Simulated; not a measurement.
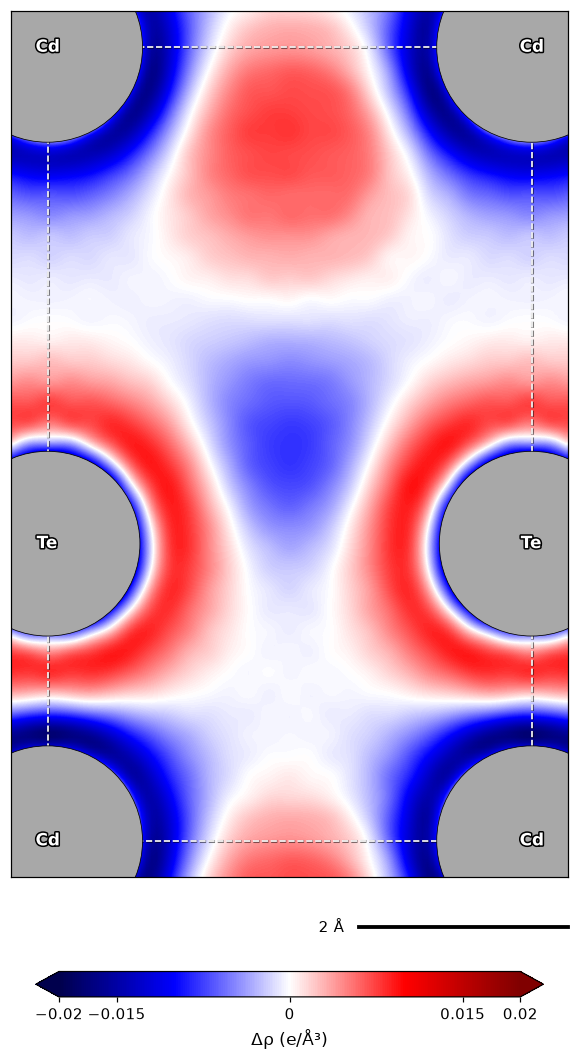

CdTe. Difference of the valence pseudo-densities of two functionals at the same geometry, on the (100) plane of the calculation cell: r2SCAN less LDA.

Both computed with an electronic-structure code (plane waves, PAW), on the same k-point mesh. Grey discs cover the atomic cores.

```
Cd Te
1.0
     4.63409    0.00000    0.00000
    -2.31704    4.01324    0.00000
     0.00000    0.00000    7.59630
Cd Te
2 2
Direct
  0.33333 0.66667 0.00027
  0.66667 0.33333 0.50027
  0.33333 0.66667 0.37473
  0.66667 0.33333 0.87473
```

What does the difference map show?

Answer. Against LDA, r2SCAN gives less density around Cd (−0.015 e/Å³ on average at 1.1 Å from the nucleus).

Of two timed runs behind this (inputs of 4 atoms), the shorter needed 14 s of wall time and the longer 27 s, on 2 threads of Arm Neoverse N1. The hosts were shared, so the times are rough. The program was a development build.
